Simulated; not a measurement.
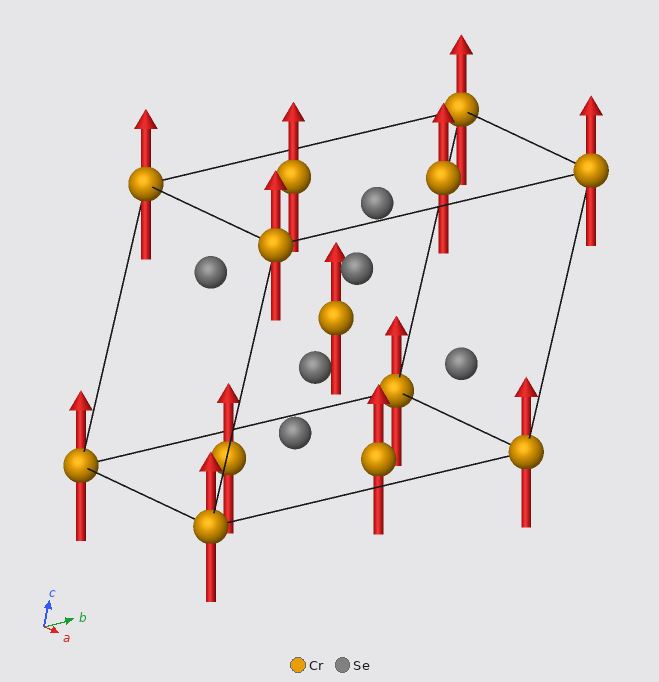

The image is a spheres-only drawing of a crystal, viewed slightly off an axis. The frame is the cell (the run's own, in a reduced setting); atoms at its boundary are shown with their periodic copies. Arrows are the site magnetic moments above 0.25 μB (those induced on non-metal atoms are left out); longer means larger, and red and blue are up and down (without spin-orbit coupling the axis itself is arbitrary).

This is the lowest state found for Cr2Se3. Method: DFT, PAW plane waves, PBEsol+U; a cutoff energy of 420 eV, k-points about 0.30 Å⁻¹ apart, Fermi-Dirac smearing of 0.1 eV, U_eff = 5.49 eV on Cr d, collinear spins.

Q: Classify the order and state the moments.

A: Parallel main moments (within this cell). Site moments: 4 Cr +3.4 to +3.5 μB. The net spin moment of the whole cell is 12.2 μB, including what lies between the atoms and on sites without an arrow.

About the cell: it is a structure as deposited in the Crystallography Open Database, scaled to 103.5 % of the listed volume, and it is unrelaxed. A calculation with the program used it as input.

Timing: the run behind this (10 atoms in its input) needed 1.9 min (wall time) on 2 threads (processor not recorded). The program was a development build.
